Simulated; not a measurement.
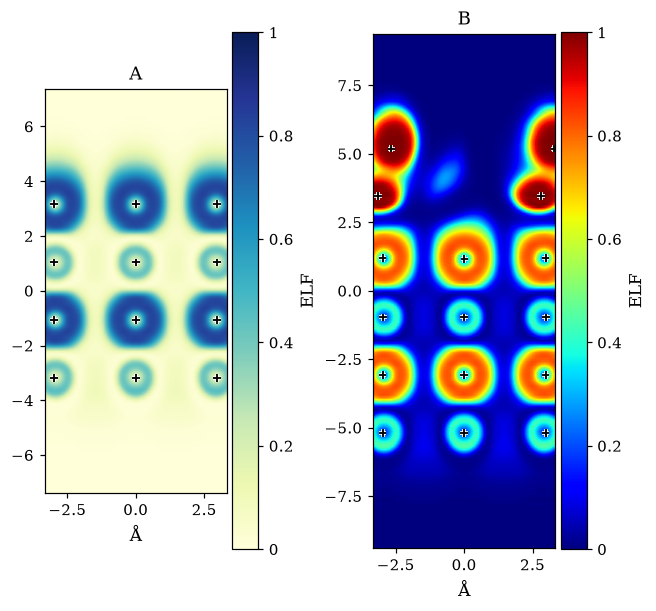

The electron localisation function of 2 systems, each on a plane through atoms (crosses mark nuclei in the plane).

All numbers below come from DFT PBE+D3(BJ), scalar-relativistic, plane waves, PAW.

System 1: Mg$_{16}$H$_{3}$CClO$_{16}$ (slab), the (100) plane of the calculation cell, a cut from vacuum to vacuum. Relaxed with some atoms or directions held in place (force components of up to 0.5 eV/Å remain).

```cif
data_structure
_symmetry_space_group_name_H-M 'P 1'
_symmetry_Int_Tables_number 1
_cell_length_a 5.9506
_cell_length_b 5.9506
_cell_length_c 26.4594
_cell_angle_alpha 90.000
_cell_angle_beta 90.000
_cell_angle_gamma 90.000
_cell_volume 936.92
loop_
_atom_site_label
_atom_site_type_symbol
_atom_site_fract_x
_atom_site_fract_y
_atom_site_fract_z
_atom_site_occupancy
Mg1 Mg 0.25000 0.25000 0.30235 1
Mg2 Mg 0.25000 0.75000 0.30235 1
Mg3 Mg 0.75000 0.25000 0.30235 1
Mg4 Mg 0.75000 0.75000 0.30235 1
O1 O 0.50000 0.50000 0.30235 1
O2 O 0.50000 0.00000 0.30235 1
O3 O 0.00000 0.50000 0.30235 1
O4 O 0.00000 0.00000 0.30235 1
Mg5 Mg 0.50000 0.50000 0.38186 1
Mg6 Mg 0.50000 0.00000 0.38186 1
Mg7 Mg 0.00000 0.50000 0.38186 1
Mg8 Mg 0.00000 0.00000 0.38186 1
O5 O 0.75000 0.75000 0.38186 1
O6 O 0.75000 0.25000 0.38186 1
O7 O 0.25000 0.75000 0.38186 1
O8 O 0.25000 0.25000 0.38186 1
Mg9 Mg 0.75044 0.75060 0.46178 1
Mg10 Mg 0.75037 0.24947 0.46175 1
Mg11 Mg 0.24964 0.75049 0.46176 1
Mg12 Mg 0.24969 0.24946 0.46165 1
O9 O 0.99989 0.99990 0.46181 1
O10 O 0.99980 0.50013 0.46141 1
O11 O 0.50019 0.99985 0.46150 1
O12 O 0.50027 0.50018 0.46131 1
Mg13 Mg 0.00113 0.00116 0.54253 1
Mg14 Mg 0.00089 0.49905 0.54008 1
Mg15 Mg 0.49934 0.00064 0.54052 1
Mg16 Mg 0.49928 0.49933 0.54010 1
O13 O 0.25088 0.25094 0.54245 1
O14 O 0.25078 0.74870 0.54227 1
O15 O 0.74916 0.25116 0.54234 1
O16 O 0.74931 0.74935 0.54334 1
C1 C 0.86201 0.76285 0.66460 1
Cl1 Cl 0.02669 0.00986 0.65138 1
H1 H 0.97650 0.62923 0.67643 1
H2 H 0.74310 0.80418 0.69466 1
H3 H 0.77628 0.71994 0.62915 1
```

System 2: MgO (slab), the (100) plane of the calculation cell, a cut from vacuum to vacuum. Relaxed with some atoms or directions held in place (force components of up to 0.5 eV/Å remain).

```
CELL_PARAMETERS angstrom
5.95062 0.00000 0.00000
0.00000 5.95062 0.00000
0.00000 0.00000 22.31158
ATOMIC_POSITIONS crystal
Mg 0.25000 0.25000 0.35856
Mg 0.25000 0.75000 0.35856
Mg 0.75000 0.25000 0.35856
Mg 0.75000 0.75000 0.35856
O 0.50000 0.50000 0.35856
O 0.50000 0.00000 0.35856
O 0.00000 0.50000 0.35856
O 0.00000 0.00000 0.35856
Mg 0.50000 0.50000 0.45285
Mg 0.50000 0.00000 0.45285
Mg 0.00000 0.50000 0.45285
Mg 0.00000 0.00000 0.45285
O 0.75000 0.75000 0.45285
O 0.75000 0.25000 0.45285
O 0.25000 0.75000 0.45285
O 0.25000 0.25000 0.45285
Mg 0.75000 0.75000 0.54754
Mg 0.75000 0.25000 0.54754
Mg 0.25000 0.75000 0.54754
Mg 0.25000 0.25000 0.54754
O 0.00000 0.00000 0.54728
O 0.00000 0.50000 0.54728
O 0.50000 0.00000 0.54728
O 0.50000 0.50000 0.54728
Mg 0.00000 0.00000 0.64123
Mg 0.00000 0.50000 0.64123
Mg 0.50000 0.00000 0.64123
Mg 0.50000 0.50000 0.64123
O 0.25000 0.25000 0.64349
O 0.25000 0.75000 0.64349
O 0.75000 0.25000 0.64349
O 0.75000 0.75000 0.64349
```

**Which map belongs to which system?**

Panel A is system 2, MgO: the plane holds Mg and O. Mg–O (2.10 Å): the ELF peaks at about 0.85 in the valence shell of O, 0.7 Å from its nucleus, and is about 0.35 at the midpoint; an ionic contact with no shared pair. Panel B is system 1, Mg$_{16}$H$_{3}$CClO$_{16}$: the plane holds Mg, O and H. Mg–O (2.10 Å): the ELF peaks at about 0.85 in the valence shell of O, 0.7 Å from its nucleus, and is about 0.35 at the midpoint (a closed-shell, largely ionic contact).

Time and hardware: of two timed runs behind this (PBE+D3(BJ) relaxation; inputs of 32 to 37 atoms), the shorter took 41 s of wall time and the longer 22 min, on 4 threads of Arm Neoverse V1 or Arm Neoverse V2. Launch command: `dft run input.yaml --threads 4 --pin off --max-ram 10240MiB --backend cpu --events-out ev --progress --plain --runs-dir out`. The hosts were shared, and the program was a development build.
